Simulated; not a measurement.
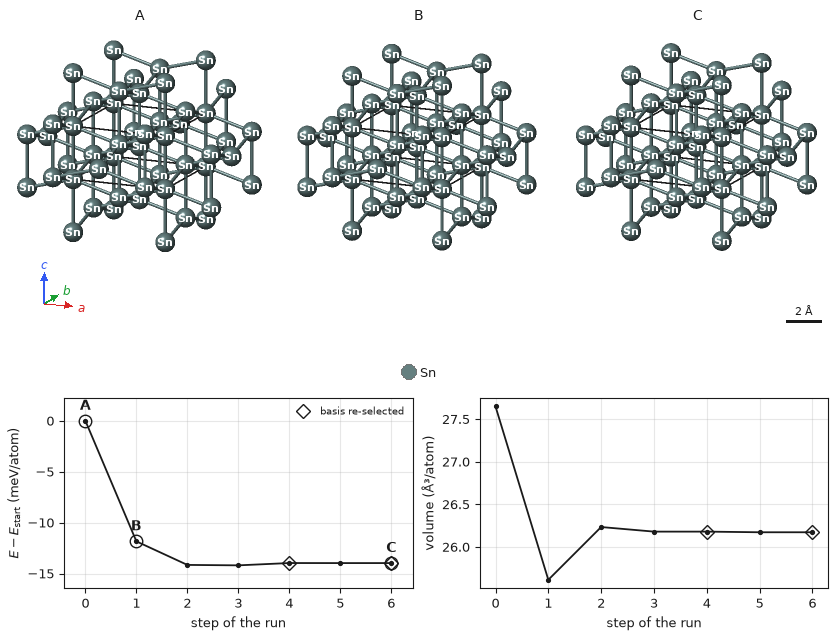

Frames of a relaxation of crystalline Sn (set up in I4_1/amd), marked on the history of the run. The picture is a ball-and-stick view of the conventional cell (2 times the calculation's cell), seen slightly off an axis. Lengths and directions refer to the drawn axes.

The run lets cell and atoms move.

Level of theory: Kohn-Sham DFT of a periodic cell, LDA, built-in PAW.

The input:
```yaml
crystal:
  lattice:
    - [-2.9401404553, 2.9401404553, 1.5993019889]
    - [2.9401404553, -2.9401404553, 1.5993019889]
    - [2.9401404553, 2.9401404553, -1.5993019889]
  atoms:
    - { symbol: Sn, position: [0.0, 0.0, 0.0] }
    - { symbol: Sn, position: [0.75, 0.25, 0.5] }
hamiltonian:
  xc: lda
  pseudopotentials: { kind: paw }
kpoints:
  mp_grid: { grid: [9, 9, 9] }
scf:
  occupations: { method: fermi_dirac, width: 0.05 }
output:
  forces: true
  stress: true
  eigenvalues: true
  write_density: true
  write_potential: true
  elf: true
  volumetric_format: npy
relax:
  f_tol: 0.01
  max_steps: 40
  cell: { stress_tol: 0.05 }
```

Run as
```bash
dft run input.yaml --threads 2 --pin off --max-ram 5632MiB --backend cpu --events-out ev --progress --plain --runs-dir out
```

### What happens along the run?

No atom moves by more than 0.005 Å relative to the cell. Cell: a = b 5.880 → 5.787 Å (−1.6 %), c 3.199 → 3.126 Å (−2.3 %). Volume −5.3 %. Among the contacts that change: Sn–Sn 3.199 → 3.126 Å, Sn–Sn 3.047 → 2.997 Å. The space group stays I4_1/amd (No. 141). After 4 accepted moves (6 points after the start) the energy has fallen by 14.0 meV per atom. All forces vanish by symmetry, so only the cell relaxes. The pressure goes from −2.86 to 0.01 GPa. At 2 points the geometry stayed and the basis and grid were re-selected for the new cell (energy shift of 0.2 meV per atom at most each time). Energy changes below include the shifts from bases selected anew. From step 0 to 1: volume −7.4 %, energy −11.8 meV per atom. From step 1 to 6: volume +2.2 %, energy −2.1 meV per atom.

```tsv
step	E − E(0), meV/atom	pressure, GPa	volume, Å³/atom	note
0	0.00	-2.86	27.650	
1	-11.84	1.37	25.615	
2	-14.15	-0.13	26.234	
3	-14.19	-0.01	26.180	
4	-13.96	-0.01	26.180	same geometry, new basis
5	-13.97	0.01	26.173	
6	-13.97	0.01	26.173	same geometry, new basis
```

Cost: the LDA cell relaxation behind this (2 atoms in its input) needed 18 s of wall time on 2 threads of Arm Neoverse V1, with a peak memory of 0.36 GiB. The host was shared, and the program was a development build.
